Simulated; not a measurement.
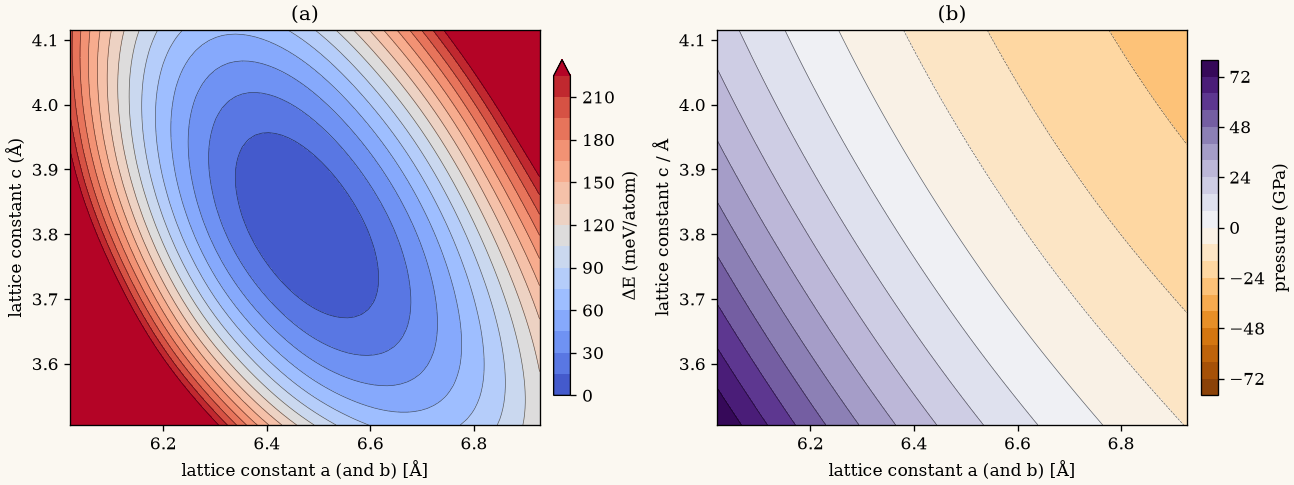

ZrPRu (P-62m, No. 189; 9 atoms in the cell). The energy is mapped over the lattice constants a and c of the conventional cell. The first coordinate is: lattice constant a (and b); the second: lattice constant c. Nothing is relaxed (fractional coordinates fixed). Grid: 7 × 7 points. All energies are given in meV/atom relative to the lowest grid point. Method: DFT PBE, scalar-relativistic, plane waves, PAW. Settings: cutoff 420 eV, k-mesh 9×9×10 in the order of the run's cell vectors, gaussian smearing 0.15 eV, no spin polarisation.

Panel (a) is the energy and panel (b) the computed pressure on the same grid.

In the figure: filled contours, one colour for all values above the top of the scale. Between grid points the surface is interpolated.

How does the pressure vary over the map, and what is it at the lowest grid point?

It runs from −27 GPa at lattice constant a (and b) = 6.927 Å, lattice constant c = 4.115 Å to 80 GPa at lattice constant a (and b) = 6.020 Å, lattice constant c = 3.506 Å. At the lowest grid point, lattice constant a (and b) = 6.474 Å, lattice constant c = 3.810 Å, it is 0 GPa.

```csv
"lattice constant c ↓, lattice constant a (and b) →",6.020,6.171,6.322,6.474,6.625,6.776,6.927
4.115,20,6,−5,−13,−19,−24,−27
4.013,27,12,0,−9,−16,−22,−26
3.912,35,18,5,−5,−13,−19,−23
3.810,44,26,11,0,−9,−15,−21
3.709,54,34,19,6,−4,−11,−17
3.607,66,44,27,13,2,−6,−13
3.506,80,56,37,21,9,−1,−8
```

The run behind this (9 atoms in its input) needed 12 min on 4 threads of Arm Neoverse V2. Command: `dft run input.yaml --threads 4 --pin off --max-ram 8192MiB --backend cpu --events-out ev --progress --plain --runs-dir out`. The host was shared, and the program was a development build.
